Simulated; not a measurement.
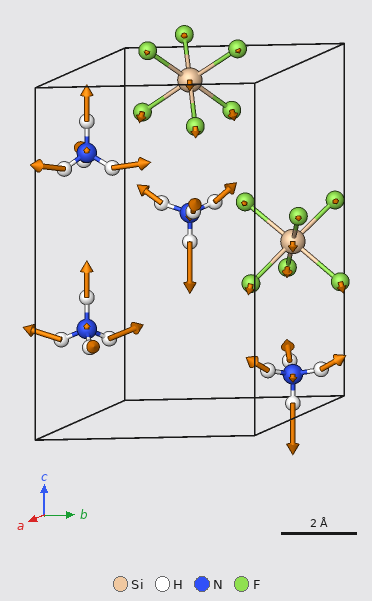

This is a relaxation of crystalline SiH8N2F6 (set up in P6_3mc). The starting structure is drawn; orange arrows show the displacements, 5 times their true length.

Style: ball-and-stick. Shown: the cell of the calculation (origin shifted), slightly off an axis.

All numbers below come from an electronic-structure code, DFT, PBE, plane-wave PAW, default files, scalar-relativistic. (plane-wave cutoff 420 eV; k-point mesh 4 × 4 × 2; occupations fermi dirac; smearing width 0.02 eV; no spin polarisation; atoms relaxed in a fixed cell; force threshold 0.02 eV/Å; at most 60 steps)

Which element moves most?

Answer. Hydrogen: up to 0.29 Å, against 0.07 Å for fluorine.

Describe the change and its energy.

Answer. The largest moves, 0.29 Å, are those of H atoms. By element the largest moves are H 0.29 Å, F 0.07 Å, Si 0.06 Å, N 0.05 Å. The cell doesn't change. Among the contacts that change: H–N 0.788 → 1.027 Å, H–N 0.824 → 1.030 Å, H–N 0.848 → 1.029 Å, F–Si 1.695 → 1.726 Å. Among the angles between lasting bonds that change: H–N–H 103.2° → 109.9°, H–N–H 115.2° → 109.0°, H–N–H 103.7° → 109.1°. The space group stays P6_3mc (No. 186). After 8 geometry steps the energy has fallen by 602 meV per atom. Largest force component: 22 eV/Å at the start, 0.0043 eV/Å at the end.

A run of the calculation behind this (34 atoms in its input) took 2.8 min of wall time on one thread of Arm Neoverse V1. The command was `dft run input.yaml --threads 1 --pin off --max-ram 2560MiB --backend cpu --events-out ev --progress --plain --runs-dir out`. The host was shared, so the time is rough. The program was a development build.
